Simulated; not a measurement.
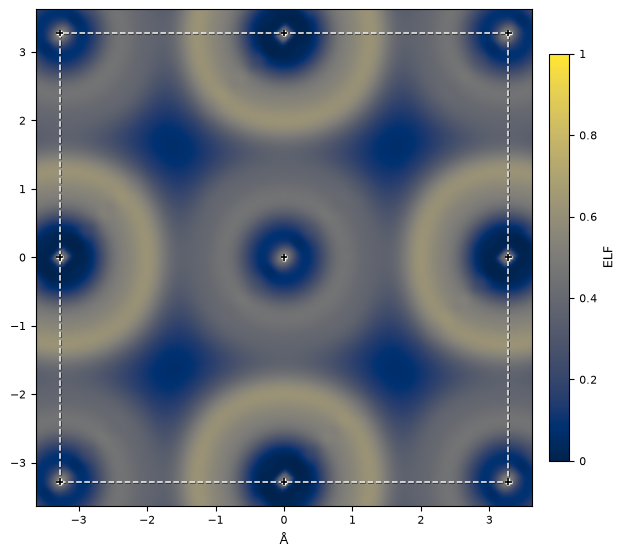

The electron localisation function on a plane through atoms (crosses mark nuclei in the plane).

All numbers below come from an electronic-structure code, Kohn-Sham DFT of a periodic cell, LDA, built-in PAW.

Candidates:
A. AlNi, a = 3.88 Å, b = 3.91 Å, c = 3.10 Å, α = 90.00°, β = 90.00°, γ = 90.00°. Space group Cmmm; a cell that goes back to a database of computed crystals (as listed there, or changed since), not necessarily the ambient phase; computed pressure about −5 GPa in this cell; the program warned that a starting moment wasn't kept; spin-polarised, but the moments vanished.
B. Si, a = 4.84 Å, b = 5.32 Å, c = 9.29 Å, α = 90.00°, β = 90.00°, γ = 90.00°. Space group Fmmm; a cell that goes back to a database of computed crystals (as listed there, or changed since), not necessarily the ambient phase.
C. BiTe, a = 6.56 Å, b = 6.56 Å, c = 6.56 Å, α = 90.00°, β = 90.00°, γ = 90.00°. Space group Fm-3m; computed pressure about −4 GPa in this cell.

### Which system is this?

Candidate C: BiTe on the (010) plane of the conventional cell, which holds Bi and Te. Bi–Te (3.28 Å): the ELF peaks at about 0.60 in the valence shell of Te, 1.3 Å from its nucleus, and drops to about 0.35 between the two atoms.

Time and hardware: 3 timed runs behind this (LDA single point; inputs of 2 to 4 atoms) needed 0.85 to 3.2 s of wall time each, on 2 threads of Intel Xeon 6975P-C (Granite Rapids). Launch command: `dft run input.yaml --threads 2 --pin off --max-ram 5632MiB --backend cpu --events-out ev --progress --plain --runs-dir out`. The hosts were shared, and the program was a development build.
